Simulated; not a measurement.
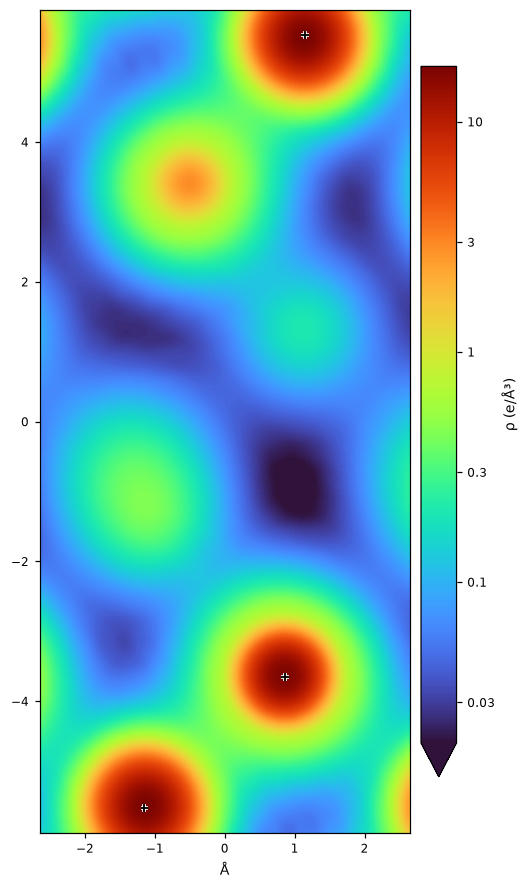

The valence pseudo-density on a plane through atoms (crosses mark nuclei in the plane).

All numbers below come from DFT PBE+D3(BJ), scalar-relativistic, plane waves, PAW.

Candidates:
A. SnS2, a = 3.67 Å, b = 3.67 Å, c = 12.65 Å, α = 90.00°, β = 90.00°, γ = 120.00°. Space group P3m1; a cell that goes back to a database of computed crystals (as listed there, or changed since), not necessarily the ambient phase.
B. HgTe, a = 4.60 Å, b = 4.60 Å, c = 10.32 Å, α = 90.00°, β = 90.00°, γ = 120.00°. Space group P3₂21; a cell that goes back to a database of computed crystals (as listed there, or changed since), not necessarily the ambient phase.

Which system is this?

Answer. Candidate B: HgTe on the (011̄) plane of the conventional cell, which holds Hg and Te. Hg–Te (2.75 Å): ρ at the midpoint is about 0.42 e/Å³.

Run times: of two timed runs behind this (inputs of 6 atoms), the shorter needed 7.1 s of wall time and the longer 5.8 min, on 1 to 2 threads of Intel Xeon Platinum 8488C (Sapphire Rapids). The hosts were shared, and the program was a development build.
